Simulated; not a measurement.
```cif
data_structure
_symmetry_space_group_name_H-M 'P 1'
_symmetry_Int_Tables_number 1
_cell_length_a 2.4550
_cell_length_b 4.7947
_cell_length_c 4.3432
_cell_angle_alpha 90.002
_cell_angle_beta 89.903
_cell_angle_gamma 90.156
_cell_volume 51.12
loop_
_atom_site_label
_atom_site_type_symbol
_atom_site_fract_x
_atom_site_fract_y
_atom_site_fract_z
_atom_site_occupancy
Fe1 Fe 0.00000 0.13700 0.75000 1
Fe2 Fe 0.50000 0.63700 0.75000 1
Fe3 Fe 0.00348 0.86648 0.25000 1
Fe4 Fe 0.50348 0.36648 0.25000 1
```

Space group P-1; a structure from a database of computed crystals, not necessarily the ambient phase; computed pressure about −16 GPa in this cell; spin-polarised.

The calculation used DFT, PBEsol, PAW with the program's default frozen-core files, scalar-relativistic.

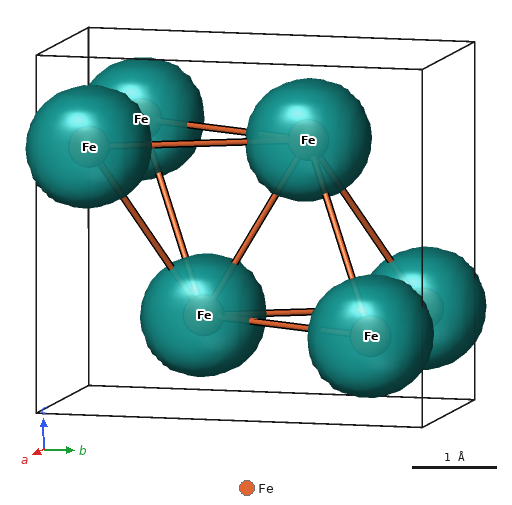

Fe. Isosurfaces of the spin density (up minus down) at +0.3 (teal) and −0.3 e/Å³ (pink), seen slightly off an axis. Sticks mark near contacts.

Core electrons are frozen (PAW), and the valence fields are smoothed inside the atomic spheres.

Describe the spin distribution.

Answer. The spin density sits on Fe: +2.7 μB (×4) in one cell of 4 atoms: parallel moments (a ferromagnetic arrangement) in this solution. The cell of the calculation (2 atoms) carries 5.3 μB of net spin moment. Only one sign reaches the isovalue.

Cost: the run behind this (2 atoms in its input) took 53 s (wall time) on one thread of Intel Xeon Platinum 8488C (Sapphire Rapids), with a peak memory of 0.67 GiB. The command was `dft run input.yaml --threads 1 --pin off --max-ram 3072MiB --backend cpu --events-out ev --progress --plain --runs-dir out`. The host was shared with other jobs. The program was a development build.
